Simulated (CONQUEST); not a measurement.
AlN: single-point calculation

AlN (4 atoms in the cell), computed with Kohn-Sham DFT of a periodic cell, PBE, PseudoDojo NC PBE, no spin polarisation (CONQUEST 1.3).

The structure derives from a Materials Project entry. It belongs to a series of runs on one base structure; here: atoms moved at random by about 0.05 A.

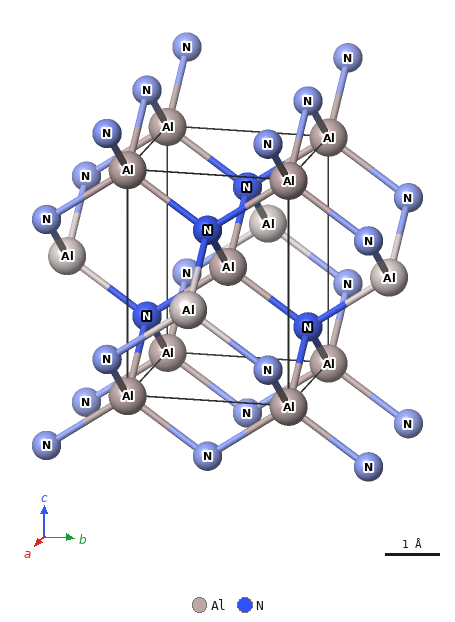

The structure (ball-and-stick view of the cell of the calculation, seen slightly off an axis; neighbours outside the cell are drawn fainter). Near neighbours in the crystal (not all of them lie inside the picture): Al has 4 N at 1.86 to 1.94 Å; N has 4 Al at 1.86 to 1.94 Å.

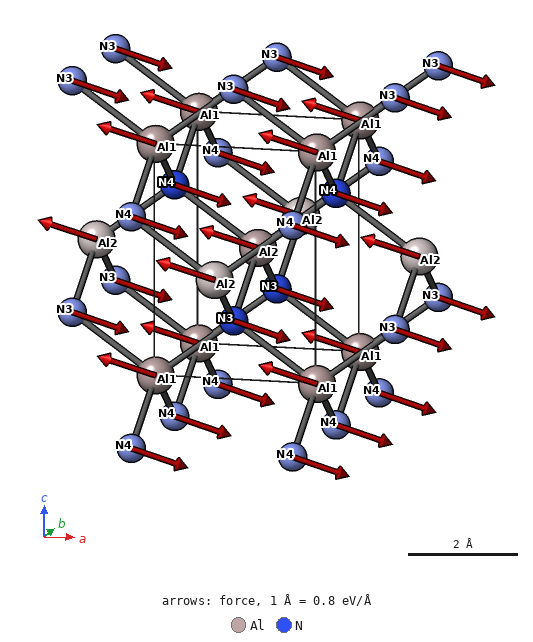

Forces on the atoms as red arrows (ball-and-stick view of the cell of the calculation, seen slightly off an axis; neighbours outside the cell are drawn fainter; atoms are numbered from 1 in the order of the input). The largest act on Al1, Al2 (0.97 eV/Å); N3, N4 (0.94 eV/Å). The geometry is not a stationary point of this energy.

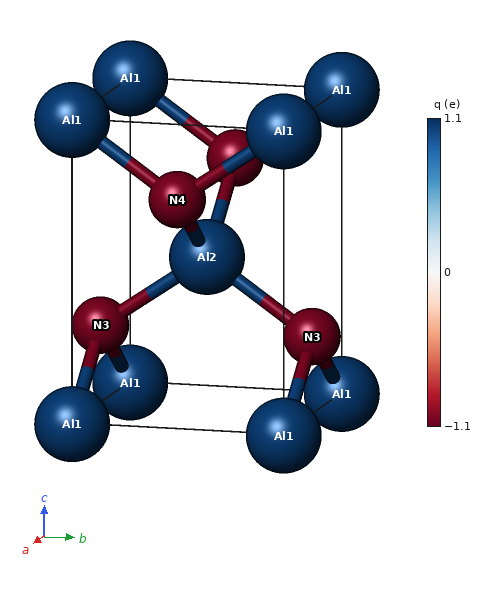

Mulliken charges, as the colour of each atom (ball-and-stick view of the cell of the calculation, seen slightly off an axis; atoms are numbered from 1 in the order of the input). By element: Al +1.04 and N −1.04 e.

These pictures come from the run below.

**The input**
```
IO.Title AlN
IO.Coordinates coords.dat
IO.FractionalAtomicCoords T
IO.Iprint 2
IO.Iprint_init 1
General.NumberOfSpecies 2
General.PseudopotentialType hamann
AtomMove.TypeOfRun static
AtomMove.FullStress T
Grid.GridCutoff 150
DM.SolutionMethod diagon
Diag.MPMesh T
Diag.GammaCentred T
Diag.MPMeshX 9
Diag.MPMeshY 9
Diag.MPMeshZ 6
Diag.kT 0.00183747
minE.SCTolerance 1e-6
SC.MaxIters 100
IO.AtomChargeOutput T
%block ChemicalSpeciesLabel
1 26.980 Al
2 14.010 N
%endblock
```

Run as:
```bash
OMP_NUM_THREADS=1 Conquest
```

**The program's output**
```
Simulation cell dimensions:     5.8367 a0 x     5.8367 a0 x     8.2543 a0

      Atomic coordinates (a0)
         Atom         X         Y         Z  Species
            1    0.0494    0.0185    8.2311        1
            2    2.9677    2.9368    4.1039        1
            3    2.8827    5.8121    2.0801        2
            4    5.8011    2.8938    6.2072        2

         Monkhorst-Pack mesh:   9 x   9 x   6 gamma-centred
        This calculation includes non-local pseudopotentials,
         with a maximum core radius of      8.23709393

    Job title: AlN
    Job to be run: static calculation

    Ground state search:
      Support functions represented with PAO basis
      1:1 PAO to SF mapping
      Non-spin-polarised electrons
      Solving for the K matrix using diagonalisation
      Using Fermi-Dirac smearing

    Integration grid size:     36 x   36 x   48

    Integration grid spacing:  0.162 a0 x 0.162 a0 x 0.172 a0

    Number of species:  2
    --------------------------------------------------------
    |   #  mass (au)  Charge (e)  SF Rad (a0)  NSF  Label  |
    --------------------------------------------------------
    |   1     26.980       3.000        8.426    4  Al     |
    |   2     14.010       5.000        5.675    4  N      |
    --------------------------------------------------------
          SCF tolerance:                 0.00000100
          SCF iterations:               100

    The functional used will be GGA PBE96

           radial cut-off to be used is taken to be max PAO cut-off radius for this species:    8.237094

           greatest ang. mom. for making density from PAOs:  1

           radial cut-off to be used is taken to be max PAO cut-off radius for this species:    5.483972

           greatest ang. mom. for making density from PAOs:  1
    Minimum blocs/proc is      972. Maximum blocs/proc is      972
    set_atom_dens: In set_atomic_density, electrons :      16.000000000000
 matrix_size & matrix_size_padH =           16          16

    Screened ion int: energy:     -16.850308669433 Ha

    new_SC_potl: Starting.  Tolerance:  0.10000E-05

    PulayMixSC: Starting Pulay mixing, A_up =  0.500 A_dn =  0.500
    PulayMixSC: Spin non-polarised calculation.
          Harris-Foulkes Energy            :       -25.623096599926257 Ha
          (TS=0 as O(N) or entropic contribution is negligible)
          DFT Total Energy                 :       -25.151974434320135 Ha
          Total number of electrons        :        15.999999999999915
    PulayMixSC: Pulay iteration     1 residual:              0.20589E-01
          Harris-Foulkes Energy            :       -25.434666246349096 Ha
          (TS=0 as O(N) or entropic contribution is negligible)
          DFT Total Energy                 :       -25.410859534539160 Ha
          Total number of electrons        :        15.999998582213543
    PulayMixSC: Pulay iteration     2 residual:              0.59266E-02
          Harris-Foulkes Energy            :       -25.425172891408863 Ha
          (TS=0 as O(N) or entropic contribution is negligible)
          DFT Total Energy                 :       -25.425154344591878 Ha
          Total number of electrons        :        15.999994361918395
    PulayMixSC: Pulay iteration     3 residual:              0.12983E-02
          Harris-Foulkes Energy            :       -25.425162968482287 Ha
          (TS=0 as O(N) or entropic contribution is negligible)
          DFT Total Energy                 :       -25.425147764297709 Ha
          Total number of electrons        :        15.999989596086920
    PulayMixSC: Pulay iteration     4 residual:              0.11751E-03
          Harris-Foulkes Energy            :       -25.425156831238304 Ha
          (TS=0 as O(N) or entropic contribution is negligible)
          DFT Total Energy                 :       -25.425156825415158 Ha
          Total number of electrons        :        15.999989790150499
    PulayMixSC: Pulay iteration     5 residual:              0.37138E-05
          Harris-Foulkes Energy            :       -25.425156828440983 Ha
          (TS=0 as O(N) or entropic contribution is negligible)
          DFT Total Energy                 :       -25.425156828325850 Ha
          Total number of electrons        :        15.999989787235108
    PulayMixSC: Pulay iteration     6 residual:              0.43901E-06
    PulayMixSC: Reached SCF tolerance of  0.43901E-06 after      6 iterations
      | Number of electrons      =        15.999990
      |* band energy as 2Tr[K.H] =        -7.850933753077976 Ha
      |  screened ion-ion energy =       -16.850308669433236 Ha
      |  Ha correction           =        -1.465877947844551 Ha
      |  XC correction           =         0.741956303573585 Ha
      |* Harris-Foulkes energy   =       -25.425156828440983 Ha
      |* DFT total energy        =       -25.425156828325850 Ha
      |  estimated accuracy      =        -0.000000000115133 Ha

    force: Forces on atoms (Ha/a0)
    force:  Atom   X              Y              Z
    force:     1  -0.0152351364  -0.0090582044   0.0067033015
    force:     2  -0.0152351364  -0.0090582044   0.0067033015
    force:     3   0.0147785173   0.0085529931  -0.0067119476
    force:     4   0.0147785173   0.0085529931  -0.0067119476

    force: Maximum force :        0.01523514(Ha/a0) on atom         2 in x direction
    force: Force Residual:        0.01865078 Ha/a0
    force: Total stress:        -20.56748247     0.29498122    -4.54555465 GPa
                             0.29498122   -24.41035679     2.63197541
                            -4.54555465     2.63197541   -23.01561722
    force: Average pressure:     22.66448549 GPa

    force: Finished force
    get_E_and_F: Change in energy during last step of electronic optimisation:  0.27973E-08

    BIBLIOGRAPHY: Please consider citing the following references in the conquest.bib file

    CONQUEST:         Bowler2002pt, Miyazaki2004, Nakata2020
    Basis:            Bowler2019
    DM:               Bowler:2006xr
    Pseudopotentials: Hamann2013, Bowler2019
    XC functional:    Perdew1996
```

**File coords.dat**
```
    5.8366710591     0.0000000000     0.0000000000
    0.0000000000     5.8366710591     0.0000000000
    0.0000000000     0.0000000000     8.2542993708
4
  0.0084560000   0.0031650000   0.9971880000 1 T T T
  0.5084560000   0.5031650000   0.4971880000 1 T T T
  0.4939000000   0.9957980000   0.2519960000 2 T T T
  0.9939000000   0.4957980000   0.7519960000 2 T T T
```

**Key numbers**

```tsv
quantity	value
outcome	converged
space group (tolerance 0.01 Å)	Cm (8)
electrons treated	16
free energy	−691.8538 eV
Fermi energy	−5.655 eV
gap on the k-point mesh	3.80 eV
pressure	22.66 GPa
largest force (length of the vector)	0.974 eV/Å
hardware	1 thread of Intel Xeon (Sapphire Rapids), 16 GiB of memory available, shared host
wall time	14 s
peak memory	0.25 GiB
```

**Remarks**

Points of doubt noted for this run: small atomic basis. The cell is under a pressure of 23 GPa at this level, so it is not at its equilibrium volume.
